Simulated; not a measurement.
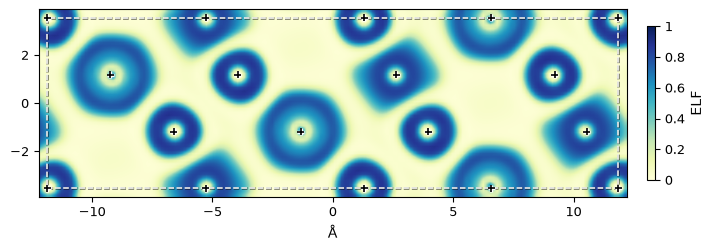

The electron localisation function on a plane through atoms (crosses mark nuclei in the plane).

Computed with DFT r2SCAN, scalar-relativistic, plane waves, PAW.

Candidates:
A. TiPd$_{3}$, a = 3.89 Å, b = 3.89 Å, c = 3.89 Å, α = 90.00°, β = 90.00°, γ = 90.00°. Space group Pm-3m; computed without spin polarisation.
B. Sr$_{2}$IN, a = 4.09 Å, b = 4.09 Å, c = 23.73 Å, α = 90.00°, β = 90.00°, γ = 120.00°. Space group R-3m; changed on purpose from its base cell (volume × 1.06, shape and atoms relaxed); computed pressure about −2 GPa in this cell.

### Which candidate gave the map?

Candidate B: Sr$_{2}$IN on the (110) plane of the conventional cell, which holds Sr, I and N. Sr–N (2.71 Å): the ELF is about 0.10 at the midpoint (a largely ionic contact). Sr–I (3.54 Å): the ELF peaks at about 0.80 in the valence shell of I, 1.3 Å from its nucleus, and drops to about 0.05 between the two atoms; a closed-shell, largely ionic contact.

Wall times with 4 atoms in the input: r2SCAN single point, 97 s; r2SCAN fixed-volume relaxation, 2.8 min. They ran on one thread of Intel Xeon Platinum 8259CL (Skylake/Cascade Lake). Each time covers all that its run computed. The hosts were shared, so the times are rough. The program was a development build.
